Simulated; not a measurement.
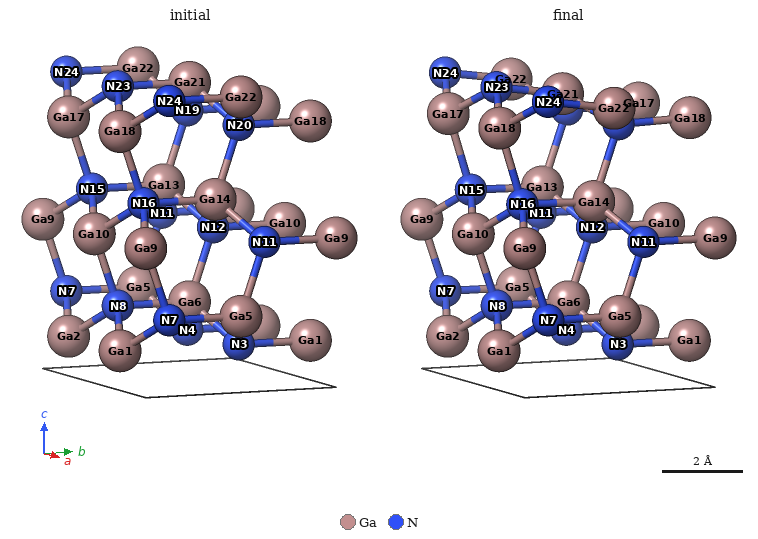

The structure of a slab of composition GaN (cut from the P6_3mc phase) before (left) and after (right) a constrained relaxation, at one scale.

The picture is a ball-and-stick view of the cell of the calculation, outlined in the plane, without the vacuum (origin shifted), seen slightly off an axis.

Case: clean slab, lower planes held. The slab is the (1 0 0) face of GaN. 12 atoms are held fixed.

Computed with DFT PBE+D3(BJ), scalar-relativistic, plane waves, PAW. Settings: plane-wave cutoff 420 eV; k-point mesh 3 × 3 × 1; occupations gaussian; smearing width 0.05 eV; no spin polarisation; dipole correction; atoms relaxed in a fixed cell; force threshold 0.03 eV/Å; at most 70 steps.

Question: Summarise the run.

Answer: The largest moves, 0.32 Å, are those of Ga21 and Ga22. Ga21 goes at 30° to the normal (−c side). Largest moves by element: Ga 0.32 Å, N 0.03 Å. The cell stays as it was. Near-neighbour distances that change, for instance: Ga21–N23 1.962 → 1.825 Å, N15–Ga17 1.954 → 2.050 Å, Ga13–N19 1.954 → 2.035 Å, Ga17–N23 1.954 → 1.898 Å. Among the angles between lasting bonds that change: Ga13–N19–Ga21 109.7° → 99.5°, N19–Ga21–N23 109.2° → 118.5°, Ga17–N19–Ga21 109.2° → 115.1°. After 5 geometry steps the energy has fallen by 1.006 eV per cell of the calculation. The largest force component left free by the constraints goes from 2 to 0.0087 eV/Å.

A run of the PBE+D3(BJ) relaxation behind this (24 atoms in its input) needed 3.1 min of wall time on 4 threads of Arm Neoverse N1, with a peak memory of 1.9 GiB. Command: `dft run input.yaml --threads 4 --pin off --max-ram 10240MiB --backend cpu --events-out ev --progress --plain --runs-dir out`. The host was shared with other jobs. The program was a development build.
